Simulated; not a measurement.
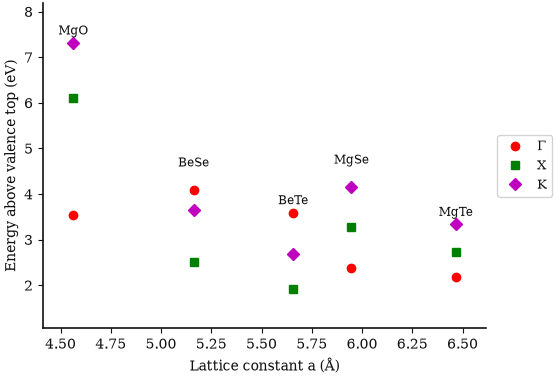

Lowest conduction level at each named k point, counted from the valence-band top at Γ, for five zincblende crystals against the lattice constant, each in a cell relaxed with r2SCAN. All by the program with LDA, without spin-orbit coupling, no moments; potentials: built-in PAW set.

Q: Does the value at Γ follow the lattice constant?

A: Loosely: it tends to fall by about 0.9 eV per Å (correlation −0.78). More than one element changes from compound to compound, so size isn't the only cause. The lowest value is 2.18 eV (MgTe) and the highest 4.09 eV (BeSe).

Q: With the valence top at Γ, which of these have their lowest conduction level there too?

A: MgO, MgSe and MgTe (direct among these points); BeSe has it at X and BeTe has it at X.

```csv
compound,a (Å),k mesh,Γ (eV),X (eV),K (eV)
MgO,4.564,10×10×10,3.55,6.10,7.32
BeSe,5.162,8×8×8,4.09,2.50,3.65
BeTe,5.657,8×8×8,3.59,1.92,2.68
MgSe,5.947,8×8×8,2.38,3.27,4.15
MgTe,6.466,8×8×8,2.18,2.72,3.34
```

The PAW data sets were made with another functional. LDA, GGA and most meta-GGA functionals understate gaps. Spin-orbit coupling is left out, which matters for Te and Se. The usual form of MgO is rocksalt. The usual form of MgSe is rocksalt. The usual form of MgTe is wurtzite or NiAs-type.

Timing: 5 timed runs behind this (LDA single point; inputs of 2 atoms) took 1 to 1.7 s of wall time each (median 1.4 s), on 2 threads of various Arm Neoverse and Intel Xeon processors (where recorded). Launch command of the longest: `dft run input.yaml --threads 2 --pin off --max-ram 2211MiB --backend cpu --events-out ev --progress --plain --runs-dir out`. Some hosts were shared, and the program was a development build.
